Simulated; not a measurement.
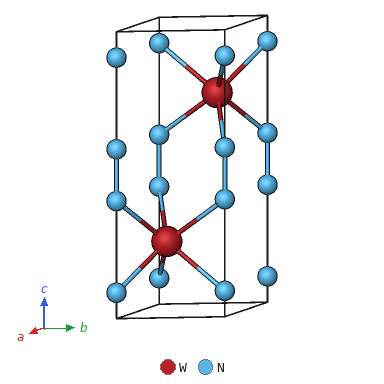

System: WN₂, space group P6_3/mmc (No. 194). The picture shows the cell.

Starting cell:
```yaml
crystal:
  lattice:
    - [2.93100, 0.00000, 0.00000]
    - [-1.46550, 2.53832, 0.00000]
    - [0.00000, 0.00000, 7.78608]
  atoms:
    - { symbol: W, position: [0.33333, 0.66667, 0.75000] }
    - { symbol: W, position: [0.66667, 0.33333, 0.25000] }
    - { symbol: N, position: [0.00000, 0.00000, 0.90965] }
    - { symbol: N, position: [0.00000, 0.00000, 0.09035] }
    - { symbol: N, position: [0.00000, 0.00000, 0.40965] }
    - { symbol: N, position: [0.00000, 0.00000, 0.59035] }
```

Calculation: biaxial strain in the xy plane and strain along z of a crystal, fractional coordinates fixed, by plane-wave density functional theory with PAW datasets, free energies less that of the undisturbed cell. Level: PBE, no spin polarisation.

| setting | value |
| --- | --- |
| wave cutoff | 420 eV |
| k mesh | 12×12×4 |
| occupations | Gaussian |
| smearing width | 0.05 eV |
| k shift | (0, 0, 0) (mesh steps) |
| start | relaxed |

Describe the result: the map of the energy change over strain zz and strain xx = yy. The grid: strain zz −0.08, −0.04, 0, 0.04, 0.08 ; strain xx = yy −0.08, −0.04, 0, 0.04, 0.08.

At the origin the energy is lower than all eight neighbouring grid points, so a minimum lies at or close to the given structure. The energy change is least, 0 meV/atom, at strain zz of 0 and strain xx = yy of 0, and largest, 835 meV/atom, at strain zz of −0.08 and strain xx = yy of −0.08. Near the origin the softest direction lies along strain zz, turned by about 25° so that strain xx = yy takes the opposite sign; the curvature across the valley is 2.1 times that along it.

Energy change (meV/atom); rows strain xx = yy, columns strain zz:
|  | −0.08 | −0.04 | 0 | 0.04 | 0.08 |
| --- | --- | --- | --- | --- | --- |
| −0.08 | 835 | 537 | 384 | 347 | 402 |
| −0.04 | 409 | 181 | 86 | 95 | 186 |
| 0 | 224 | 52 | 0 | 44 | 162 |
| 0.04 | 218 | 87 | 69 | 138 | 274 |
| 0.08 | 338 | 241 | 248 | 335 | 483 |

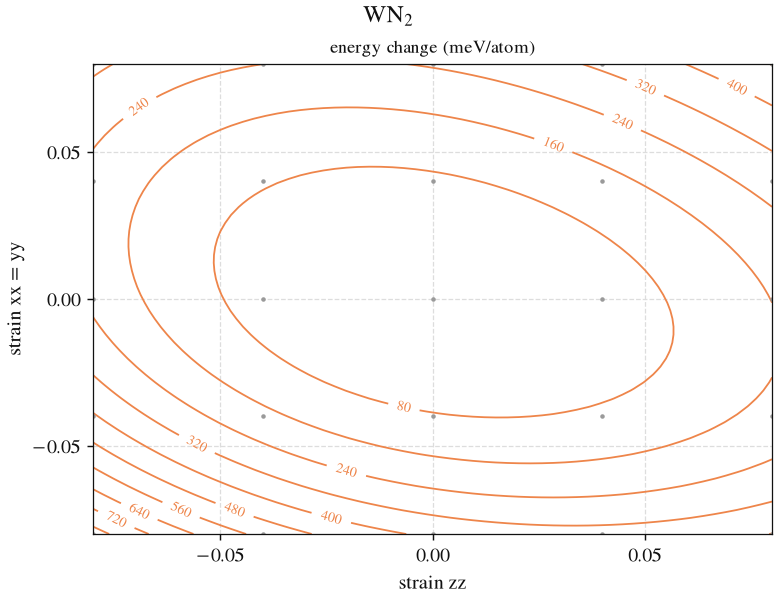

Time and hardware: 25 of the runs behind this (PBE single point; inputs of 6 atoms) needed 2.4 to 4.8 s of wall time each (median 3.4 s), on 2 threads of Intel Xeon Platinum 8259CL (Skylake/Cascade Lake). Launch command: `dft run input.yaml --threads 2 --pin off --max-ram 5120MiB --backend cpu --events-out ev --progress --plain --runs-dir out`. The hosts were shared, so the times are rough. The program was a development build.
